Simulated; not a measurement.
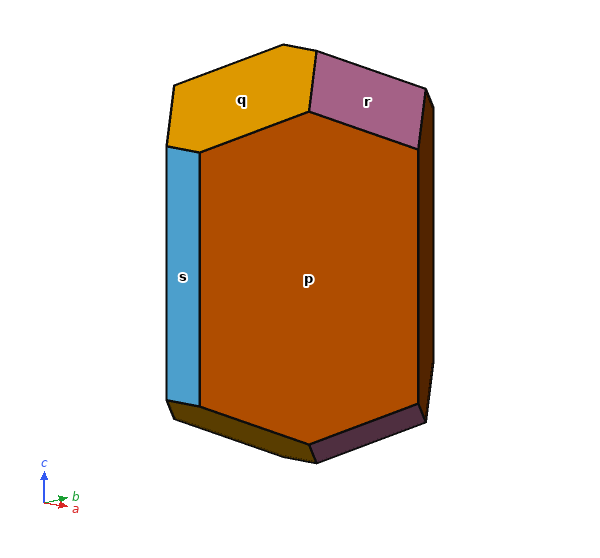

The shape was computed with the Donnay–Harker form of the Bravais–Friedel law: planes with larger spacing d grow more slowly and so show as larger faces; centring, glide planes and screw axes halve or divide d. Faces of one form share a colour. Cell of P2Ru: space group Pnnm (No. 58), a = 5.117 Å, b = 5.891 Å, c = 2.871 Å, α = 90.00°, β = 90.00°, γ = 90.00°. Source: a calculation's input that goes back to an entry of the Crystallography Open Database (an earlier step may have relaxed or displaced it). Forms under 0.4 % of the area are left out.

Q: Give the Miller indices of each colour.

A: orange (p): {110} (d = 3.86 Å, 61 % of the area); yellow (q): {011} (d = 2.58 Å, 20 % of the area); pink (r): {101} (d = 2.50 Å, 13 % of the area); blue (s): {020} (d = 2.95 Å, 6 % of the area).

The calculation behind this (6 atoms in its input) took 4.2 min (wall time) on 2 threads (processor not recorded). The program was a development build.
